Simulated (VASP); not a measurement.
Mo3Si: geometry relaxation (part 1 of 2)

Mo3Si (Pm-3n, 8 atoms in the cell), computed with Kohn-Sham DFT of a periodic cell, PBE, VASP PAW PBE potentials, minimal, no spin polarisation (VASP 6.6.1).

The structure derives from an entry of the Crystallography Open Database.

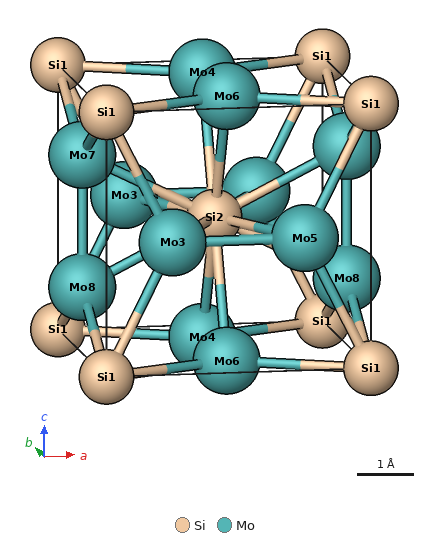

The structure as given in the input (ball-and-stick view of the cell of the calculation, seen slightly off an axis; atoms are numbered from 1 in the order of the input). Near neighbours in the crystal (not all of them lie inside the picture): Si has 12 Mo at 2.73 Å; Mo has 2 Mo at 2.44 Å and 4 Si at 2.73 Å.

Summary

| quantity | value |
| --- | --- |
| outcome | converged |
| space group (tolerance 0.01 Å) | Pm-3n (223) |
| electrons treated | 44 |
| free energy | −79.1322 eV |
| Fermi energy | 8.036 eV |
| gap on the k-point mesh | none (metallic) |
| pressure | 0.02 GPa |
| final volume | 117.22 Å³ |
| largest force (length of the vector) at the end | under 0.001 eV/Å |
| final cell | a = 4.894 Å, b = 4.894 Å, c = 4.894 Å, α = 90.00°, β = 90.00°, γ = 90.00° |
| hardware | 2 threads of AMD EPYC (Zen 3), 1656 GiB of memory available, shared host |
| wall time | 24 s (CPU time 47 s) |
| peak memory | 0.13 GiB |

INCAR
```
SYSTEM = SiMo3
PREC = Accurate
ENCUT = 300
EDIFF = 1E-6
ISMEAR = 1
SIGMA = 0.1
LREAL = .False.
LASPH = .True.
NELM = 80
ALGO = Normal
ISIF = 3
LWAVE = .False.
LCHARG = .False.
GGA = PE
IBRION = 2
NSW = 90
EDIFFG = -0.01
KPAR = 2
```

KPOINTS
```
regular mesh
0
Gamma
  4 4 4
  0 0 0
```

POSCAR
```
SiMo3
1.0
    4.8890000000      0.0000000000      0.0000000000
    0.0000000000      4.8890000000      0.0000000000
    0.0000000000      0.0000000000      4.8890000000
Si Mo
2 6
Direct
    0.0000000000      0.0000000000      0.0000000000
    0.5000000000      0.5000000000      0.5000000000
    0.2500000000      0.0000000000      0.5000000000
    0.5000000000      0.7500000000      0.0000000000
    0.7500000000      0.0000000000      0.5000000000
    0.5000000000      0.2500000000      0.0000000000
    0.0000000000      0.5000000000      0.7500000000
    0.0000000000      0.5000000000      0.2500000000
```

Launch command:
```bash
cat potpaw_PBE.64/Si/POTCAR potpaw_PBE.64/Mo/POTCAR > POTCAR
mpirun -np 2 vasp_std > vasp.out
```

OSZICAR
```
N       E                     dE             d eps       ncg     rms          rms(c)
DAV:   1     0.984094629594E+02    0.98409E+02   -0.13994E+04   540   0.911E+02
DAV:   2    -0.713374029583E+02   -0.16975E+03   -0.16429E+03   685   0.219E+02
DAV:   3    -0.832352863125E+02   -0.11898E+02   -0.11372E+02   776   0.487E+01
DAV:   4    -0.835484792729E+02   -0.31319E+00   -0.30975E+00   736   0.804E+00
DAV:   5    -0.835585479709E+02   -0.10069E-01   -0.10025E-01   765   0.132E+00    0.422E+01
DAV:   6    -0.798627285931E+02    0.36958E+01   -0.10310E+01   656   0.145E+01    0.160E+01
DAV:   7    -0.792035001325E+02    0.65923E+00   -0.15626E+00   720   0.631E+00    0.326E+00
DAV:   8    -0.791330863811E+02    0.70414E-01   -0.11088E-01   676   0.142E+00    0.520E-01
DAV:   9    -0.791314262042E+02    0.16602E-02   -0.65795E-03   725   0.395E-01    0.263E-01
DAV:  10    -0.791312449079E+02    0.18130E-03   -0.85437E-04   778   0.131E-01    0.400E-02
DAV:  11    -0.791312311885E+02    0.13719E-04   -0.19967E-04   688   0.624E-02    0.268E-02
DAV:  12    -0.791312275396E+02    0.36488E-05   -0.12812E-05   706   0.191E-02    0.485E-03
DAV:  13    -0.791312257007E+02    0.18389E-05   -0.77621E-07   407   0.444E-03    0.186E-03
DAV:  14    -0.791312253472E+02    0.35352E-06   -0.13427E-07   353   0.203E-03
   1 F= -.79131225E+02 E0= -.79130894E+02  d E =-.791312E+02
       N       E                     dE             d eps       ncg     rms          rms(c)
DAV:   1    -0.791342706168E+02   -0.30449E-02   -0.34230E-01   540   0.361E+00    0.137E+00
DAV:   2    -0.791279451018E+02    0.63255E-02   -0.10388E-02   570   0.585E-01    0.552E-01
DAV:   3    -0.791265849109E+02    0.13602E-02   -0.54383E-03   667   0.353E-01    0.461E-02
DAV:   4    -0.791264881082E+02    0.96803E-04   -0.78275E-04   654   0.114E-01    0.541E-02
DAV:   5    -0.791264671433E+02    0.20965E-04   -0.11875E-04   654   0.561E-02    0.177E-02
DAV:   6    -0.791264635746E+02    0.35687E-05   -0.11977E-05   693   0.152E-02    0.575E-03
DAV:   7    -0.791264622446E+02    0.13300E-05   -0.89101E-07   339   0.490E-03    0.520E-04
DAV:   8    -0.791264624445E+02   -0.19995E-06   -0.17296E-07   339   0.204E-03
   2 F= -.79126462E+02 E0= -.79126653E+02  d E =0.476290E-02
       N       E                     dE             d eps       ncg     rms          rms(c)
DAV:   1    -0.791359768574E+02   -0.95146E-02   -0.17459E-01   540   0.258E+00    0.984E-01
DAV:   2    -0.791328213753E+02    0.31555E-02   -0.52027E-03   558   0.415E-01    0.394E-01
DAV:   3    -0.791321848248E+02    0.63655E-03   -0.27647E-03   652   0.253E-01    0.344E-02
DAV:   4    -0.791321521282E+02    0.32697E-04   -0.38522E-04   645   0.804E-02    0.377E-02
DAV:   5    -0.791321494976E+02    0.26305E-05   -0.56745E-05   646   0.393E-02    0.130E-02
DAV:   6    -0.791321525668E+02   -0.30692E-05   -0.57670E-06   614   0.106E-02    0.407E-03
DAV:   7    -0.791321540222E+02   -0.14554E-05   -0.47945E-07   336   0.361E-03    0.354E-04
DAV:   8    -0.791321538806E+02    0.14162E-06   -0.10419E-07   333   0.154E-03
   3 F= -.79132154E+02 E0= -.79131984E+02  d E =-.928533E-03
```

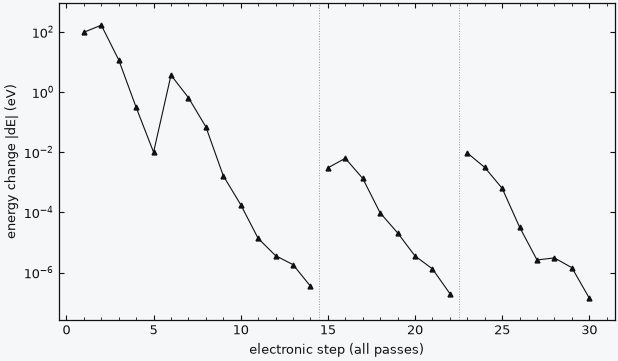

Convergence of the self-consistent field: energy change |dE| against the electronic step. Each stretch between dotted lines is the SCF of one geometry step of a relaxation. The 3 ionic steps take 8 to 14 electronic steps each. The density is held fixed in the first few steps, and dE rises again when its update begins.

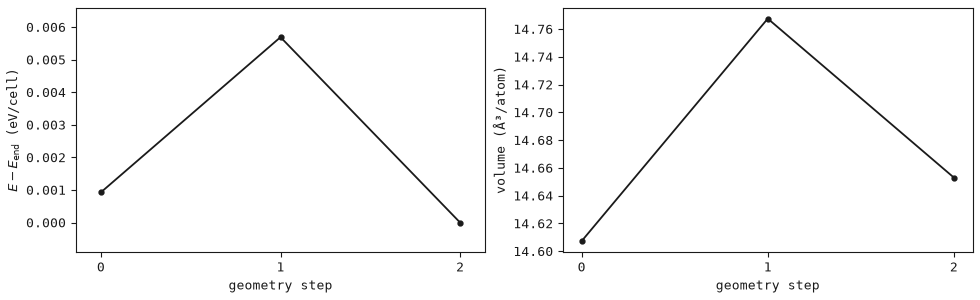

Progress of the relaxation, step by step (steps are counted from 0). The energy falls by 0.9 meV per cell of the calculation in 2 geometry steps. All forces vanish by symmetry, so only the cell relaxes. No atom moves by more than 0.005 Å relative to the cell. The volume changes by +0.3 %, with a = b = c 4.889 → 4.894 Å (+0.1 %). The space group stays Pm-3n (No. 223).

Parts of OUTCAR
```
SYSTEM = SiMo3
   PREC = Accurate
   ENCUT = 300
   EDIFF = 1E-6
   ISMEAR = 1
   LREAL = .False.
   LASPH = .True.
   NELM = 80
   ISIF = 3
   GGA = PE
   IBRION = 2
   NSW = 90
   EDIFFG = -0.01

 ion  position               nearest neighbor table
   1  0.000  0.000  0.000-   3 2.73   4 2.73   5 2.73   6 2.73   7 2.73   8 2.73   3 2.73   5 2.73
                             7 2.73   8 2.73   4 2.73   6 2.73
   2  0.500  0.500  0.500-   3 2.73   4 2.73   5 2.73   6 2.73   7 2.73   8 2.73   4 2.73   6 2.73
                             3 2.73   5 2.73   7 2.73   8 2.73
   3  0.250  0.000  0.500-   5 2.44   5 2.44   1 2.73   1 2.73   2 2.73   2 2.73   8 2.99   4 2.99
                             4 2.99   6 2.99   6 2.99   7 2.99   8 2.99   7 2.99
   4  0.500  0.750  0.000-   6 2.44   6 2.44   1 2.73   2 2.73   2 2.73   1 2.73   8 2.99   5 2.99
                             3 2.99   5 2.99   3 2.99   7 2.99   7 2.99   8 2.99
   5  0.750  0.000  0.500-   3 2.44   3 2.44   1 2.73   1 2.73   2 2.73   2 2.73   8 2.99   4 2.99
                             4 2.99   6 2.99   6 2.99   7 2.99   8 2.99   7 2.99
   6  0.500  0.250  0.000-   4 2.44   4 2.44   1 2.73   2 2.73   2 2.73   1 2.73   8 2.99   3 2.99
                             3 2.99   5 2.99   5 2.99   7 2.99   7 2.99   8 2.99
   7  0.000  0.500  0.750-   8 2.44   8 2.44   1 2.73   2 2.73   1 2.73   2 2.73   3 2.99   4 2.99
                             5 2.99   3 2.99   5 2.99   6 2.99   4 2.99   6 2.99
   8  0.000  0.500  0.250-   7 2.44   7 2.44   1 2.73   2 2.73   1 2.73   2 2.73   3 2.99   4 2.99
                             5 2.99   3 2.99   5 2.99   6 2.99   4 2.99   6 2.99

  LATTYP: Found a simple cubic cell.
 ALAT       =     4.8890000000

  Lattice vectors:

 A1 = (   4.8890000000,   0.0000000000,   0.0000000000)
 A2 = (   0.0000000000,   4.8890000000,   0.0000000000)
 A3 = (   0.0000000000,   0.0000000000,   4.8890000000)

Analysis of symmetry for initial positions (statically):
=====================================================================
 Subroutine PRICEL returns:
 Original cell was already a primitive cell.

 Routine SETGRP: Setting up the symmetry group for a
 simple cubic supercell.

 Subroutine GETGRP returns: Found 48 space group operations
 (whereof 24 operations were pure point group operations)
 out of a pool of 48 trial point group operations.

The static configuration has the point symmetry T_h .
 The point group associated with its full space group is O_h .

Analysis of symmetry for dynamics (positions and initial velocities):
=====================================================================
 Subroutine PRICEL returns:
 Original cell was already a primitive cell.

 Routine SETGRP: Setting up the symmetry group for a
 simple cubic supercell.

 Subroutine GETGRP returns: Found 48 space group operations
 (whereof 24 operations were pure point group operations)
 out of a pool of 48 trial point group operations.

The dynamic configuration has the point symmetry T_h .
 The point group associated with its full space group is O_h .

 Subroutine INISYM returns: Found 48 space group operations
 (whereof 24 operations are pure point group operations),
 and found     1 'primitive' translations

----------------------------------------------------------------------------------------

                                     Primitive cell

  volume of cell :     116.8584

  direct lattice vectors                    reciprocal lattice vectors
     4.889000000  0.000000000  0.000000000     0.204540806  0.000000000  0.000000000
     0.000000000  4.889000000  0.000000000     0.000000000  0.204540806  0.000000000
     0.000000000  0.000000000  4.889000000     0.000000000  0.000000000  0.204540806

  length of vectors
     4.889000000  4.889000000  4.889000000     0.204540806  0.204540806  0.204540806

  position of ions in fractional coordinates (direct lattice)
     0.000000000  0.000000000  0.000000000
     0.500000000  0.500000000  0.500000000
     0.250000000  0.000000000  0.500000000
     0.500000000  0.750000000  0.000000000
     0.750000000  0.000000000  0.500000000
     0.500000000  0.250000000  0.000000000
     0.000000000  0.500000000  0.750000000
     0.000000000  0.500000000  0.250000000

  ion indices of the primitive-cell ions
   primitive index   ion index
                 1           1
                 2           2
                 3           3
                 4           4
                 5           5
                 6           6
                 7           7
                 8           8

----------------------------------------------------------------------------------------

 KPOINTS: regular mesh

Automatic generation of k-mesh.
 Grid dimensions read from file:
 generate k-points for:    4    4    4

 Generating k-lattice:

  Cartesian coordinates                     Fractional coordinates (reciprocal lattice)
     0.051135201  0.000000000  0.000000000     0.250000000  0.000000000  0.000000000
     0.000000000  0.051135201  0.000000000     0.000000000  0.250000000  0.000000000
     0.000000000  0.000000000  0.051135201     0.000000000  0.000000000  0.250000000

  Length of vectors
     0.051135201  0.051135201  0.051135201

  Shift w.r.t. Gamma in fractional coordinates (k-lattice)
     0.000000000  0.000000000  0.000000000

 Subroutine IBZKPT returns following result:
 ===========================================

 Found     10 irreducible k-points:

 Following reciprocal coordinates:
            Coordinates               Weight
  0.000000  0.000000  0.000000      1.000000
  0.250000  0.000000  0.000000      6.000000
  0.500000  0.000000  0.000000      3.000000
  0.250000  0.250000  0.000000     12.000000
  0.500000  0.250000  0.000000     12.000000
  0.500000  0.500000  0.000000      3.000000
  0.250000  0.250000  0.250000      8.000000
  0.500000  0.250000  0.250000     12.000000
  0.500000  0.500000  0.250000      6.000000
  0.500000  0.500000  0.500000      1.000000
   k-points           NKPTS =     10   k-points in BZ     NKDIM =     10   number of bands    NBANDS=     27
   number of dos      NEDOS =    301   number of ions     NIONS =      8
   total plane-waves  NPLWV =  21952
   dimension x,y,z NGX =    28 NGY =   28 NGZ =   28
   dimension x,y,z NGXF=    56 NGYF=   56 NGZF=   56
   ions per type =               2   6
   NGX,Y,Z   is equivalent  to a cutoff of   9.52,  9.52,  9.52 a.u.
   NGXF,Y,Z  is equivalent  to a cutoff of  19.04, 19.04, 19.04 a.u.
 SYSTEM =  SiMo3
   PREC   = accura    normal or accurate (medium, high low for compatibility)
   ISTART =      0    job   : 0-new  1-cont  2-samecut
   ICHARG =      2    charge: 1-file 2-atom 10-const
   ISPIN  =      1    spin polarized calculation?
   LNONCOLLINEAR =      F non collinear calculations
   LSORBIT =      F    spin-orbit coupling
   LASPH  =      T    aspherical Exc in radial PAW
   ENCUT  =  300.0 eV  22.05 Ry    4.70 a.u.   6.90  6.90  6.90*2*pi/ulx,y,z
   NELM   =     80;   NELMIN=  2; NELMDL= -5     # of ELM steps
   EDIFF  = 0.1E-05   stopping-criterion for ELM
   LREAL  =      F    real-space projection
   EDIFFG = -.1E-01   stopping-criterion for IOM
   NSW    =     90    number of steps for IOM
   IBRION =      2    ionic relax: 0-MD 1-quasi-New 2-CG
   NFREE  =      1    steps in history (QN), initial steepest desc. (CG)
   ISIF   =      3    stress and relaxation
   ISYM   =      2    0-nonsym 1-usesym 2-fastsym
   POTIM  = 0.5000    time-step for ionic-motion
   TEBEG  =    0.0;   TEEND  =   0.0 temperature during run
   PSTRESS=    0.0 pullay stress
   NELECT =      44.0000    total number of electrons
   NUPDOWN=      -1.0000    fix difference up-down
   EMIN   =  10.00;   EMAX   =-10.00  energy-range for DOS
   EFERMI =   0.00;   METHOD = LEGACY
   ISMEAR =     1;   SIGMA  =   0.10  broadening in eV -4-tet -1-fermi 0-gaus
   EFERMI_NEDOS =   21; number of points for ismear=-14 and -15
   IALGO  =     38    algorithm
   IMIX   =      4    mixing-type and parameters
     AMIX     =   0.40;   BMIX     =  1.00
     AMIX_MAG =   1.60;   BMIX_MAG =  1.00
  volume/ion in A,a.u.               =      14.61        98.57
  Fermi-wavevector in a.u.,A,eV,Ry     =   1.182149  2.233938 19.013830  1.397477
  Thomas-Fermi vector in A             =   2.318409
   LORBIT       =      0    0 simple, 1 ext, 2 COOP (PROOUT), +10 PAW based schemes
   GGA     = PE    functional components
   LHFCALC =     F    Hartree Fock is set to
   AEXX    =    0.0000 exact exchange contribution
   IVDW    =     0    specifies the selected vdW correction
   LEPSILON=     F    determine dielectric tensor
   LRPA    =     F    only Hartree local field effects (RPA)
 conjugate gradient relaxation of ions
 non-spin polarized calculation
 Methfessel and Paxton  Order N= 1 SIGMA  =   0.10
  energy-cutoff  :      300.00
  volume of cell :      116.86
 maximum number of plane-waves:      1406
 NGX is ok and might be reduce to    28
   NGX = 13   NGY = 13   NGZ = 13

--------------------------------------- Ionic step        1  -------------------------------------------

 number of electron      44.0000013 magnetization

 Free energy of the ion-electron system (eV)
  ---------------------------------------------------
  ext. energy  EPLUGINS =         0.00000000
  ---------------------------------------------------
  free energy    TOTEN  =       -79.13122535 eV

  energy without entropy =      -79.13023045  energy(sigma->0) =      -79.13089371

------------------------ aborting loop because EDIFF is reached ----------------------------------------

  FORCE on cell =-STRESS in cart. coord.  units (eV):
  Direction    XX          YY          ZZ          XY          YZ          ZX
  --------------------------------------------------------------------------------------
  -------------------------------------------------------------------------------------
  Total        0.6040758      0.6040758      0.6040758      0.0000000      0.0000000     -0.0000000
  in kB        8.2821273      8.2821273      8.2821273      0.0000000      0.0000000     -0.0000000
  external PRESSURE =       8.2821273 kB  Pullay stress =       0.0000000 kB

 VOLUME and BASIS-vectors are now :
```
